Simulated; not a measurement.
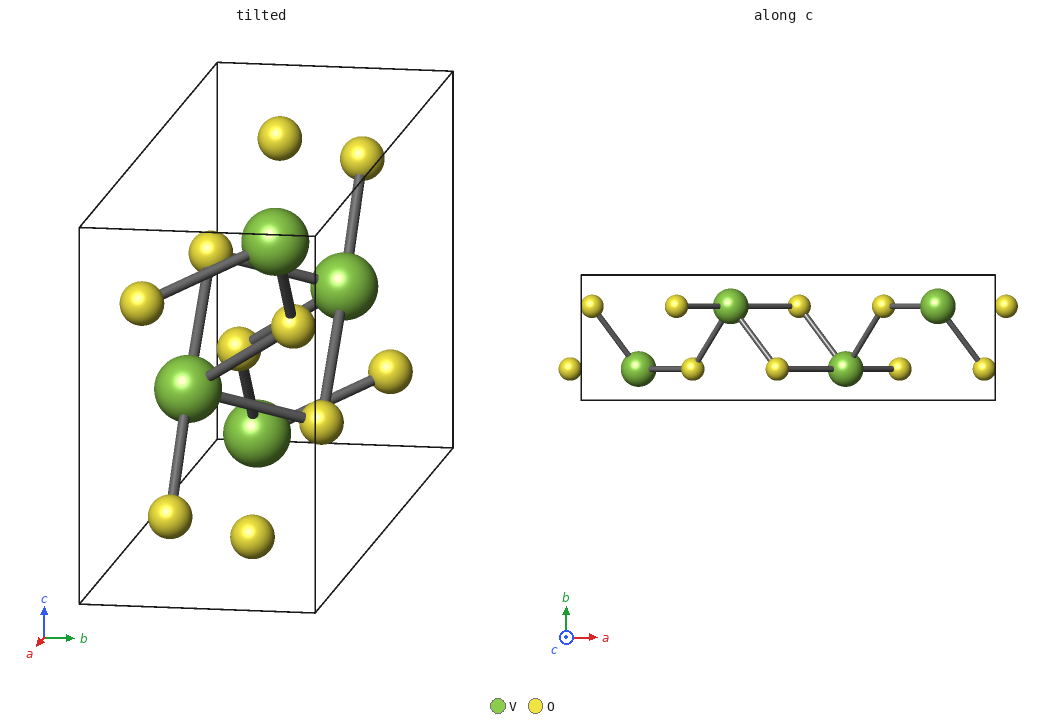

Ball-and-stick model, viewed slightly off an axis and along the c axis. The lines enclose the conventional unit cell; boundary atoms appear with their images. Cell: a = 9.41 Å, b = 2.85 Å, c = 4.59 Å, α = 90.00°, β = 90.00°, γ = 90.00°.

Origin of the cell: a structure as deposited in the Crystallography Open Database. The cell was then strained or its atoms displaced on purpose. It was run through an electronic-structure code as a DFT input.

Caption:

Answer. The compound is VO₂. Space group Pnma (No. 62), lattice primitive orthorhombic. One cell contains 4 V, 8 O, 12 atoms in all. About every V there are six O in a distorted octahedral arrangement at about 1.8 to 2.0 Å. The O atoms are each bonded to three V at about 1.8 to 2.0 Å. Some metal-metal contacts may not be counted. The bonds build a three-dimensional framework.

All computed values are from DFT PBE, scalar-relativistic, plane waves, PAW. Settings: plane waves up to 420 eV, a 4×14×8 grid in reciprocal space, Gaussian smearing of 0.15 eV, collinear spins.

Which atoms carry magnetic moments in this run, and how do they order?

Answer. The state reached is ferromagnetic. Sizes: V 0.8 μB; net moment 4.0 μB in the run's cell of 12 atoms.

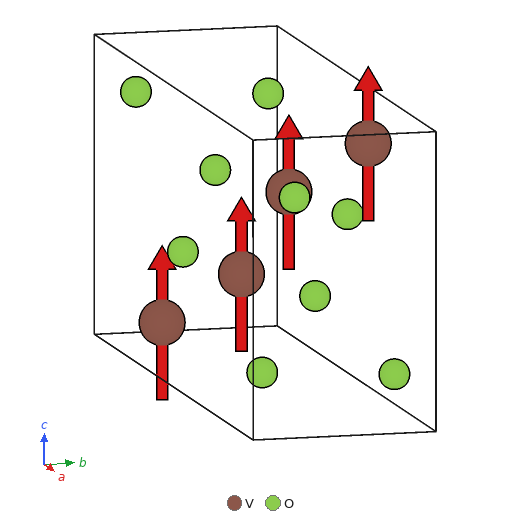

Site moments above 0.25 μB as arrows, small induced ones on non-metal atoms left out (red along the largest or up, blue against, purple across). The run's cell of 12 atoms is drawn.

Is the electronic structure metallic or gapped?

Answer. No gap: in this calculation bands cross the Fermi level.

Can this geometry be taken as optimised?

Answer. No. The largest force is 0.96 eV/Å. The pressure is 13.1 GPa, so the cell would expand. The stress isn't hydrostatic: its largest component is 18.7 GPa in size.

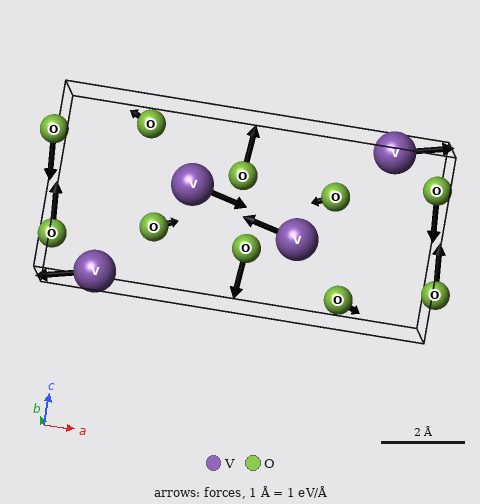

The forces as arrows. The run's cell of 12 atoms is drawn.

The PBE single point behind this (12 atoms in its input) took 1.7 min (wall time) on 4 threads of Intel Xeon at 2.5 GHz (Skylake/Cascade Lake), with a peak memory of 1.5 GiB. The command was `dft run input.yaml --threads 4 --pin off --max-ram 9216MiB --backend cpu --events-out ev --progress --plain --runs-dir out`. The host was shared, so the time is rough. The program was a development build.
